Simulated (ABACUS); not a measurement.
ZrS3: geometry relaxation (part 4 of 4)

Continued. System: ZrS3 (8 atoms in the cell). Method: Kohn-Sham DFT of a periodic cell, PBEsol, SG15 ONCV 1.2 PBE, no spin polarisation (ABACUS 3.10.1); cutoff 897.98 eV, 4×5×2 k-mesh, fermi-dirac of 0.05 eV. The structure derives from a Materials Project entry.

Geometry of the input (Å; fractional positions):
```
5.1785  0.0000  0.0000
0.0000  3.6516  0.0000
-1.1882  0.0000  9.1208
Zr 0.7152  0.2500  0.3482
Zr 0.2848  0.7500  0.6518
S  0.4766  0.7500  0.1762
S  0.5234  0.2500  0.8238
S  0.7621  0.7500  0.5528
S  0.2379  0.2500  0.4472
S  0.1257  0.2500  0.8241
S  0.8743  0.7500  0.1759
```

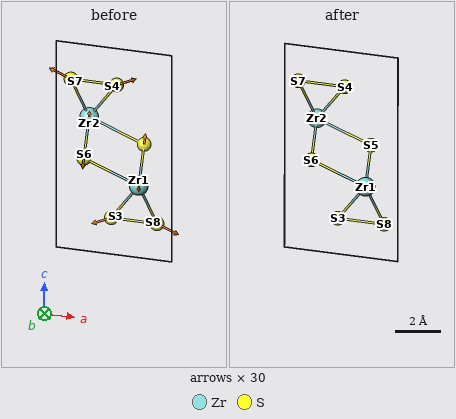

Before (left) and after (right) the relaxation, at one scale (ball-and-stick view of the cell of the calculation, along the b axis). The orange arrows give the displacements (without the part carried along by the change of the cell), magnified 30 times. The largest moves relative to the cell, 0.037 Å, are those of S7 and S8. By element the largest moves are S 0.037 Å, Zr 0.009 Å. The drawn cell changes as follows: a 5.178 → 5.096 Å (−1.6 %), b 3.652 → 3.612 Å (−1.1 %), c 9.198 → 9.079 Å (−1.3 %), β 97.4° → 97.3°; the volume changes by −3.9 %. Distances before and after: Zr1–S6 2.743 → 2.696 Å, S3–S8 2.060 → 2.090 Å, Zr1–S3 2.619 → 2.602 Å, Zr1–S5 2.611 → 2.599 Å. The space group stays P2_1/m (No. 11). After 31 geometry steps the energy has fallen by 6.9 meV per atom. The largest force component goes from 0.45 to 0.0047 eV/Å. The pressure goes from −1.66 to 0.00 GPa. (Atoms are counted from 1 in the order of the input.)

**Results in brief**

| quantity | value |
| --- | --- |
| outcome | converged |
| space group (tolerance 0.01 Å) | P2₁/m (11) |
| electrons treated | 60 |
| free energy | −4254.1887 eV |
| Fermi energy | 8.038 eV |
| gap on the k-point mesh | 0.96 eV |
| pressure | 0.00 GPa |
| final volume | 165.77 Å³ |
| largest force (length of the vector) at the end | 0.006 eV/Å |
| final cell | a = 5.096 Å, b = 3.612 Å, c = 9.079 Å, α = 90.00°, β = 97.28°, γ = 90.00° |
| wall time | 19 min (CPU time 77 min) |
| peak memory | 0.88 GiB |

Hardware: 4 MPI ranks of Intel Xeon 6975P-C (Granite Rapids). The host was shared with other jobs.
